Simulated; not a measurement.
Read the following structure.

```
CELL_PARAMETERS angstrom
3.36483 0.00000 0.00000
0.00000 3.36483 0.00000
0.00000 0.00000 6.12710
ATOMIC_POSITIONS crystal
Pt 0.50000 0.00000 0.50000
Pt 0.00000 0.50000 0.00000
S 0.00000 0.00000 0.75000
S 0.00000 0.00000 0.25000
```

Work out the structure from the coordinates.

Answer. The formula is PtS. The space group is P4_2/mmc (No. 131); the lattice is primitive tetragonal. In the cell are 2 Pt, 2 S, which makes 2 formula units. The polyhedra are PtS4 squares; they share corners and edges. Each Pt has four S in a distorted square planar arrangement at 2.28 Å. Each S atom is coordinated by four Pt in a distorted tetrahedral arrangement at 2.28 Å. The bonds build a three-dimensional framework.

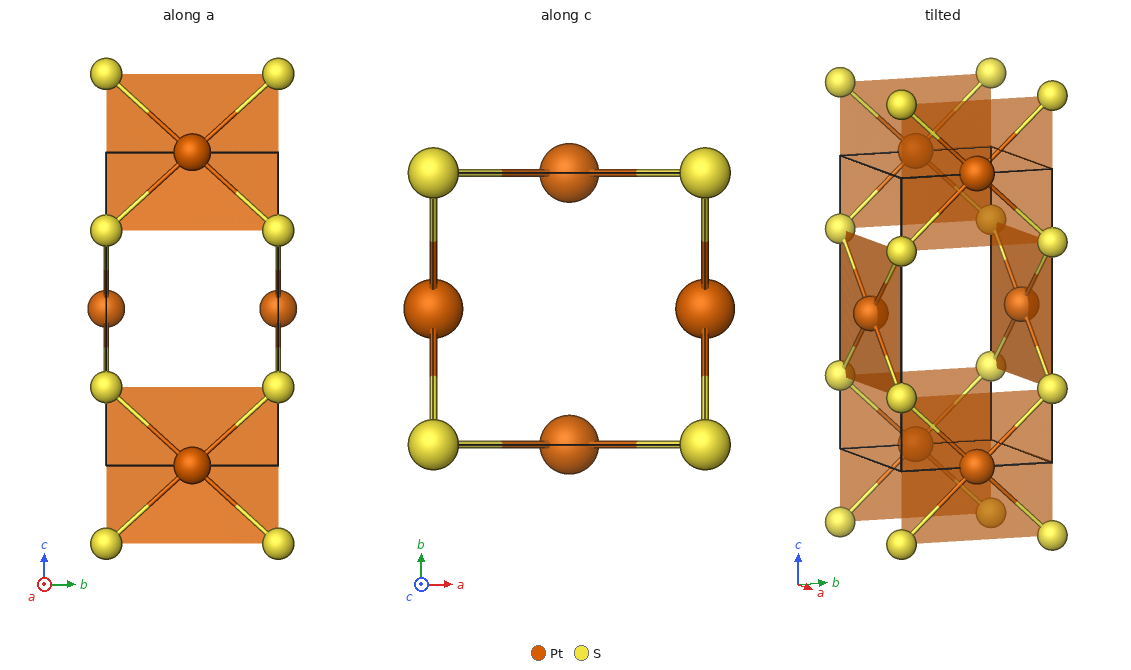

Figure: polyhedral view along the a axis, along the c axis and slightly off an axis. Lines trace the edges of the conventional unit cell. Some neighbours outside the box are added. Colours: platinum orange, sulfur yellow.

The cell started as a structure listed in the Materials Project. It was relaxed at fixed volume with DFT PBE, scalar-relativistic, plane waves, PAW.

At this level of theory the cell isn't at rest (compressed, at 14 GPa), so its distances can differ from those at equilibrium, the more so the softer the solid.

Cost: a run of the PBE fixed-volume relaxation behind this (4 atoms in its input) took 27 s on one thread of Arm Neoverse V2, with a peak memory of 0.41 GiB. Command: `dft run input.yaml --threads 1 --pin off --max-ram 2560MiB --backend cpu --events-out ev --progress --plain --runs-dir out`. The host was shared, and the program was a development build.
